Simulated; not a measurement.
## Band-structure calculation of TlAsF6 (part 2 of 2)

TlAsF6 (8 atoms in the cell); DFT, HSE06, plane waves, PAW, no spin polarisation; cutoff 420 eV, 4×4×4 k-mesh, fixed occupations. The structure derives from a Materials Project entry. The geometry comes from this level: r2scan-rvv10.

Geometry of the input (Å; fractional positions):
```
3.6724  2.1203  2.4674
-3.6724  2.1203  2.4674
0.0000  -4.2405  2.4674
Tl 0.0000  0.0000  0.0000
As 0.5000  0.5000  0.5000
F  0.6904  0.7975  0.4233
F  0.7975  0.4233  0.6904
F  0.2025  0.5767  0.3096
F  0.4233  0.6904  0.7975
F  0.5767  0.3096  0.2025
F  0.3096  0.2025  0.5767
```

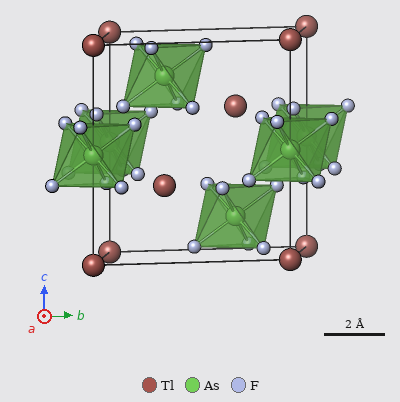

Figure 1. The structure as given in the input (polyhedral view of the cell 3 times as large as that of the calculation, set on its symmetry axes, seen at an oblique angle; polyhedra are completed across the faces of the cell). An atom can appear more than once, as a periodic image.

## What the program printed, continued
```
SCF iter   1: F=—  HF=-21154.293592 eV  |F-HF|=—  |Δ(HF+E_count)|=         —  Δρ=6.86e-5  dr2=3.17e-6  ethr=1.72e-6  ⟨swp⟩=2.9  Hψ=1300  notcnv=0
preconditioner: auto → none  [insulator: Δε(μ)=6.047 eV  Ē_g=18.798 eV  n_scr=24 (ndim 8)  ℏωp=26.8 eV  f_vac=0.154]
SCF iter   2: F=—  HF=-21154.293594 eV  |F-HF|=—  |Δ(HF+E_count)|=   1.67e-6  Δρ=3.12e-5  dr2=8.19e-7  ethr=3.28e-9  ⟨swp⟩=4.2  Hψ=2150  notcnv=0
SCF iter   3: F=—  HF=-21154.293594 eV  |F-HF|=—  |Δ(HF+E_count)|=   6.91e-7  Δρ=9.49e-6  dr2=6.15e-8  ethr=1.02e-9  ⟨swp⟩=4.3  Hψ=1471  notcnv=0  defer=10
SCF iter   4: F=—  HF=-21154.293594 eV  |F-HF|=—  |Δ(HF+E_count)|=   8.80e-9  Δρ=4.28e-6  dr2=1.05e-8  ethr=7.56e-11  ⟨swp⟩=4.1  Hψ=1738  notcnv=0
SCF iter   5: F=-21154.293594 eV  HF=-21154.293594 eV  |F-HF|=4.33e-9  |Δ(HF+E_count)|=   1.64e-8  Δρ=2.88e-6  dr2=4.77e-9  ethr=1.20e-11  ⟨swp⟩=4.8  Hψ=1485  notcnv=0  defer=16
SCF 3 converged in 5 iterations: F = -21154.293594 eV  dr2 = 4.77e-9
  Residual-converged pass: ⟨swp⟩=3.0  Hψ=1517  notcnv=0  max |occ|·‖R‖ = 7.2e-7 eV (tolerance 8.9e-7 eV)  dr2=4.69e-9  dr2_onsite=4.16e-10  max |Δocc| = 0.0e0
hybrid outer 2: dexx = +1.260e-6 eV, tail = 5.91e-8 eV, Δε = 6.49e-3 eV (about 2.07e-4 eV left of the loop's levels), ΔF = 1.02e-2 eV/Å (tail 1.42e-3)
Exchange kernel: α = 0.2500, screened, ω = 0.2079 Å⁻¹, Wigner–Seitz truncation, v(0) = 1044.9687 eV·Å³, q-mesh 4×4×4, nearest image of the exchange supercell L = 19.62 Å, pair-density grid 24×24×24, without the augmentation charges, whose exchange is taken in its separable form by FFT convolution over the k-point mesh (sized by the pseudopotential files, 36×36×36 at the most), smooth part of the exact exchange by density-matrix convolution
Frozen-core exchange: fock
SCF iter   1: F=—  HF=-21154.293595 eV  |F-HF|=—  |Δ(HF+E_count)|=         —  Δρ=3.40e-6  dr2=4.16e-9  ethr=4.22e-10  ⟨swp⟩=5.1  Hψ=1339  notcnv=0
SCF iter   2: F=-21154.293595 eV  HF=-21154.293595 eV  |F-HF|=1.16e-10  |Δ(HF+E_count)|=  3.86e-10  Δρ=7.94e-7  dr2=2.94e-10  ethr=5.85e-12  ⟨swp⟩=4.0  Hψ=1850  notcnv=0
SCF 4 converged in 2 iterations: F = -21154.293595 eV  dr2 = 2.94e-10
  Residual-converged pass: ⟨swp⟩=2.0  Hψ=1135  notcnv=0  max |occ|·‖R‖ = 1.2e-6 eV (tolerance 1.3e-6 eV)  dr2=2.95e-10  dr2_onsite=1.02e-10  max |Δocc| = 0.0e0
hybrid outer 3: dexx = +1.163e-9 eV, tail = 8.30e-10 eV, Δε = 8.66e-5 eV (about 1.54e-5 eV left of the loop's levels), ΔF = 2.61e-4 eV/Å (tail 1.61e-4)
NSCF: frozen V_eff on 7 k-points
hybrid SCF converged: 3 outer / 13 inner (+2 warm-up), last move |dexx| = 1.16e-9 eV, tail = 8.30e-10 eV
Stability not checked: this state was not tested for a lower state beside it, because the functional holds exact exchange (a hybrid, or Hartree-Fock), whose exchange loop this test does not read (fock_operator; see scf.lower_state_search)
Free energy (F): -21154.293595 eV
Frozen-core exchange: fock
Harris-Foulkes:  -21154.293595 eV  (|F-HF|=1.16e-10)
Internal energy: -21154.293595 eV  (E = F + TS)
E sigma→0 (E₀):  -21154.293595 eV
Fermi energy:    2.126719 eV
--- Per-component energies (eV) ---
  E_band       = -789.150596
  E_kinetic    = 1686.788838
  E_local      = -7510.908638  (includes V_loc(G=0)·N_el)
  E_nonlocal   = 87.694935
  E_hartree    = 3202.241042
  E_xc         = -628.475037
  E_vxc        = -661.359912  (∫ρ·V_xc dr)
  E_exx        = -249.398417  (= α·E_x^exact, valence–valence)
  E_paw        = -13123.809953  (= ΣΔE_a)
  E_vpaw       = -297.063209  (= ΣTr[D̂ρ^β])
  E_aug_tail   = 0.012347  (compensation charges beyond the density's cutoff)
  E_ewald      = -4618.001209
  E_core_change = -0.437502  (= ΣΔE_core)
  E_smearing   = -0.000000  (= −TS)
  E_closure    = -0.000001  (closes the sum)
  Σ components = -21154.293595   (vs F -21154.293595, Δ=-3.64e-12)
--- Forces (eV/Å), atoms counted from 1 ---
  atom   1  Tl     0.00000000     0.00000000     0.00000000
  atom   2  As     0.00000000     0.00000000     0.00000000
  atom   3  F      0.08164284    -0.26194202    -0.19302841
  atom   4  F     -0.26766986     0.06026624    -0.19302841
  atom   5  F      0.26766986    -0.06026624     0.19302841
  atom   6  F      0.18602702     0.20167578    -0.19302841
  atom   7  F     -0.18602702    -0.20167578     0.19302841
  atom   8  F     -0.08164284     0.26194202     0.19302841
  max |Σ_I F_I| component: 2.78e-17 eV/Å
--- Stress (GPa, compression-positive) ---
        1.570949       0.000000      -0.000000
       -0.000000       1.570949      -0.000000
        0.000000      -0.000000       1.705941
  P = ⅓ Tr σ = 1.6159 GPa (16.159 kbar)
--- Band table (eV; the first three rows and the last of 14) ---
  k-point 0: bands = ["-37.6269", "-37.6269", "-37.4154", "-37.4126", "-37.4126", "-24.1030", "-22.4258", "-22.3971", "-22.3971", "-21.5877", "-21.5877", "-8.6820", "-6.6267", "-6.6105", "-6.6105", "-6.5832", "-6.5832", "-4.6190", "-4.5843", "-4.5843", "-2.8053", "-2.8053", "-2.3193", "-1.5818", "-1.5818", "-1.4011", "-1.4011", "-1.2012", "-0.9675", "-0.6040", "-0.6040", "-0.4593", "-0.4593", "-0.3623", "1.1106", "9.0884", "10.8330", "11.4439", "11.4439", "15.2831", "15.2831"]
  k-point 1: bands = ["-37.6269", "-37.6269", "-37.4155", "-37.4126", "-37.4125", "-24.0706", "-22.4697", "-22.4112", "-22.3838", "-21.5948", "-21.5813", "-8.5956", "-6.6546", "-6.6185", "-6.5974", "-6.5964", "-6.5891", "-4.6426", "-4.5944", "-4.5045", "-2.8513", "-2.6249", "-2.4605", "-1.7977", "-1.5939", "-1.5217", "-1.3011", "-1.1478", "-1.0478", "-0.8268", "-0.6168", "-0.4985", "-0.3562", "-0.2812", "1.6009", "8.6177", "10.7725", "11.4414", "11.6192", "14.5473", "14.9118"]
  k-point 2: bands = ["-37.6269", "-37.6269", "-37.4155", "-37.4126", "-37.4125", "-24.0362", "-22.5270", "-22.4133", "-22.3696", "-21.6027", "-21.5757", "-8.5046", "-6.6909", "-6.6300", "-6.6049", "-6.5900", "-6.5828", "-4.6946", "-4.5785", "-4.4127", "-2.9344", "-2.6022", "-2.3071", "-2.0273", "-1.7206", "-1.5783", "-1.3222", "-1.2394", "-0.9585", "-0.8360", "-0.6138", "-0.5448", "-0.2948", "-0.2328", "2.0008", "8.1736", "10.6902", "11.5341", "11.8553", "14.0525", "14.6714"]
  k-point 13: bands = ["-37.6269", "-37.6269", "-37.4155", "-37.4125", "-37.4125", "-23.9248", "-22.5209", "-22.4363", "-22.4363", "-21.6297", "-21.6297", "-8.3971", "-6.6083", "-6.5912", "-6.5912", "-6.5683", "-6.5683", "-4.8561", "-4.4076", "-4.4076", "-2.9841", "-2.4412", "-2.4412", "-1.6615", "-1.6615", "-1.6412", "-1.5305", "-1.5305", "-0.9709", "-0.9709", "-0.8552", "-0.3750", "-0.2339", "-0.2339", "2.0285", "9.0096", "10.5267", "10.5267", "11.1630", "14.6005", "14.6889"]
```

## File bands.tsv
```
# k_distance	band_0	band_1	band_2	band_3	band_4	band_5	band_6	band_7	band_8	band_9	band_10	band_11	band_12	band_13	band_14	band_15	band_16	band_17	band_18	band_19	band_20	band_21	band_22	band_23	band_24	band_25	band_26	band_27	band_28	band_29	band_30	band_31	band_32	band_33	band_34	band_35	band_36	band_37	band_38	band_39	band_40
# fermi_ev = 2.126719
# lock_threshold_ev = 1e-6
# [0, 0, 0] at k_distance = 0.000000
# [0.5, 0, 0] at k_distance = 0.651204
# [0.5, -0.5, 0.5] at k_distance = 1.506662
# [0.3923698012, -0.6076301988, 0.3923698012] at k_distance = 1.780743
# [0.5, -0.5, 0] at k_distance = 2.297015
# [0.213542, -0.463542, -0.296875] at k_distance = 2.863249
# [0, 0, 0.5] at k_distance = 4.114494
# levels_relative_to = fermi_ev
# free_energy_ev = -21154.293595
# largest_residual_norms_ev = 1.614e-4 1.620e-4 2.279e-4 2.217e-4 2.353e-4 2.308e-4 2.126e-4 2.237e-4 2.467e-4 3.325e-4 3.054e-4 5.972e-4 5.111e-4 2.485e-4 2.450e-4 3.625e-4 4.519e-4 1.134e-3 9.627e-4 1.217e-3 1.693e-3 1.871e-3 1.792e-3 1.558e-3 1.993e-3 1.388e-3 1.393e-3 1.989e-3 1.720e-3 1.819e-3 1.544e-3 1.521e-3 1.897e-3 1.280e-3 6.972e-4 1.553e-3 1.111e-3 1.073e-3 1.192e-3 1.291e-3 1.602e-3
0.000000	-39.753604	-39.753604	-39.542169	-39.539296	-39.539296	-26.229742	-24.552563	-24.523814	-24.523814	-23.714396	-23.714396	-10.808726	-8.753376	-8.737190	-8.737190	-8.709946	-8.709946	-6.745726	-6.710989	-6.710989	-4.931999	-4.931999	-4.446021	-3.708500	-3.708500	-3.527858	-3.527858	-3.327891	-3.094218	-2.730674	-2.730674	-2.586006	-2.586006	-2.489023	-1.016138	6.961654	8.706316	9.317196	9.317196	13.156335	13.156335
0.651204	-39.753627	-39.753583	-39.542176	-39.539295	-39.539240	-26.162952	-24.653672	-24.540034	-24.496316	-23.729393	-23.702437	-10.631271	-8.817627	-8.756735	-8.731571	-8.716753	-8.709514	-6.821317	-6.705176	-6.539383	-5.061139	-4.728966	-4.433848	-4.153978	-3.847365	-3.705026	-3.448918	-3.366151	-3.085214	-2.962730	-2.740494	-2.671527	-2.421475	-2.359485	-0.125960	6.046867	8.563451	9.407396	9.728605	11.925809	12.544657
1.506662	-39.753608	-39.753608	-39.542196	-39.539219	-39.539219	-26.051475	-24.647585	-24.563046	-24.563046	-23.756395	-23.756395	-10.523844	-8.735059	-8.717941	-8.717941	-8.695011	-8.695011	-6.982868	-6.534295	-6.534295	-5.110811	-4.567951	-4.567951	-3.788180	-3.788180	-3.767949	-3.657245	-3.657245	-3.097571	-3.097571	-2.981912	-2.501730	-2.360632	-2.360632	-0.098188	6.882873	8.400001	8.400001	9.036281	12.473767	12.562173
1.780743	-39.753615	-39.753615	-39.542198	-39.539227	-39.539227	-26.068121	-24.642219	-24.564484	-24.564484	-23.744811	-23.744811	-10.522292	-8.744593	-8.717103	-8.717103	-8.699562	-8.699562	-6.959370	-6.609626	-6.609626	-5.121293	-4.542988	-4.542988	-3.919887	-3.919887	-3.660069	-3.422163	-3.422163	-3.150488	-3.150488	-3.075792	-2.465909	-2.362288	-2.362288	-0.154844	6.997745	8.407293	8.407293	8.776470	12.784670	12.784916
2.297015	-39.753630	-39.753599	-39.542189	-39.539275	-39.539211	-26.104711	-24.640099	-24.614686	-24.488559	-23.756940	-23.706069	-10.587289	-8.769506	-8.723230	-8.700587	-8.697319	-8.640351	-6.941549	-6.717857	-6.539996	-5.298486	-4.811104	-4.239433	-3.809043	-3.807120	-3.664966	-3.646101	-3.443814	-3.114801	-3.078063	-2.924124	-2.601395	-2.386295	-2.322206	-0.041720	7.016677	7.932481	8.237504	9.412566	12.890170	13.360011
2.863249	-39.753626	-39.753598	-39.542181	-39.539253	-39.539223	-26.107613	-24.634390	-24.575413	-24.523456	-23.743801	-23.727223	-10.600820	-8.756813	-8.723715	-8.714719	-8.701642	-8.668304	-6.840862	-6.694095	-6.592987	-4.956544	-4.827123	-4.461086	-4.199162	-3.954057	-3.548506	-3.340942	-3.291609	-3.184083	-3.088844	-3.035961	-2.539945	-2.418867	-2.363259	0.001434	6.614977	8.539171	8.587623	8.926855	12.676092	12.851917
4.114494	-39.753627	-39.753583	-39.542176	-39.539295	-39.539240	-26.162952	-24.653672	-24.540034	-24.496316	-23.729393	-23.702437	-10.631271	-8.817627	-8.756735	-8.731571	-8.716753	-8.709514	-6.821317	-6.705176	-6.539383	-5.061139	-4.728966	-4.433848	-4.153978	-3.847365	-3.705026	-3.448918	-3.366151	-3.085214	-2.962730	-2.740494	-2.671527	-2.421475	-2.359485	-0.125960	6.046867	8.563451	9.407396	9.728605	11.925809	12.544657
```

## Summary

| quantity | value |
| --- | --- |
| outcome | converged |
| space group (tolerance 0.01 Å) | R-3 (148) |
| electrons treated | 70 |
| free energy | −21154.2936 eV |
| Fermi energy | 2.127 eV |
| gap on the k-point mesh | 6.05 eV |
| pressure | 1.62 GPa |
| largest force (length of the vector) | 0.335 eV/Å |
| hardware | 4 threads of Arm Neoverse V2, 24 GiB of memory available, shared host |
| wall time | 68 s (CPU time 4.1 min) |
| peak memory | 2.3 GiB |

## Remarks

Warnings of the run: the exchange loop's threshold is looser than advised for the stress; the SCF threshold is looser than advised for the printed stress. Spin–orbit coupling is left out, which matters for Tl.
